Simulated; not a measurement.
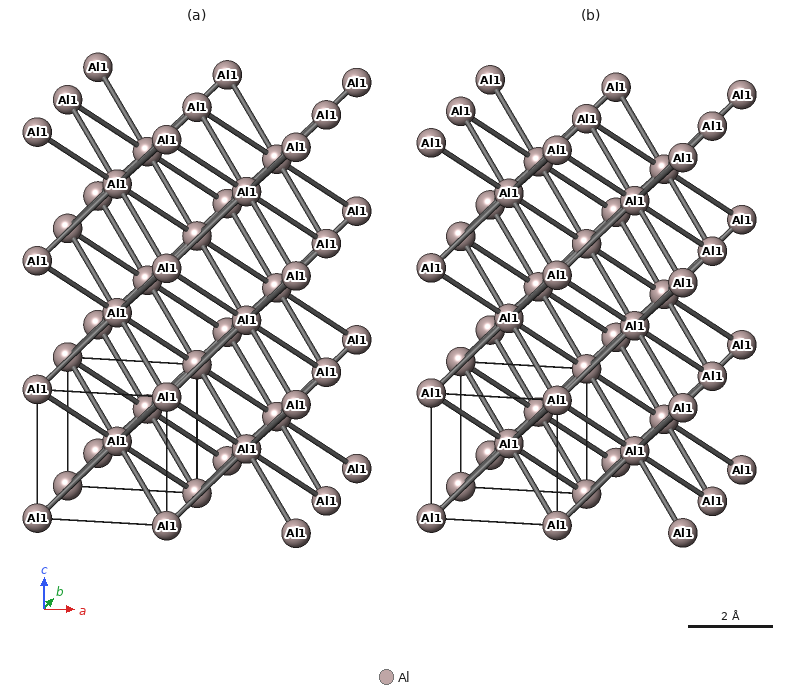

Left: a symmetric starting cell of Al. Right: the same structure after one change, at the same scale. A ball-and-stick model of the conventional cell (2 times the calculation's cell), repeated 2 × 2 × 3 with one cell outlined, seen slightly off an axis. Lengths and directions refer to the drawn axes.

Computed with DFT r2SCAN, scalar-relativistic, plane waves, PAW. Settings: plane-wave cutoff 500 eV; k-point mesh 18 × 18 × 18; occupations gaussian; smearing width 0.1 eV; no spin polarisation.

> What distinguishes the right structure from the left one?

All lengths are scaled by −2.8 % (volume −8.1 %), the atoms keeping their fractional coordinates. No relaxation follows. The starting cell wasn't computed here and needn't be at equilibrium, so the pressure needn't be due to the change alone.

> How do the computed properties respond?

Near-neighbour distances before and after: Al–Al 2.756 → 2.680 Å. The space group stays Im-3m (No. 229). The pressure is 9.0 GPa (not all of it need come from the change, since the unchanged cell can be under pressure at this level too). All forces vanish by symmetry.

The r2SCAN single point behind this needed 2 s (wall time) on one thread (processor not recorded). The command was `dft run input.yaml --threads 1 --pin off --max-ram 1331MiB --backend cpu --events-out ev --progress --plain --runs-dir out`. The program was a development build.
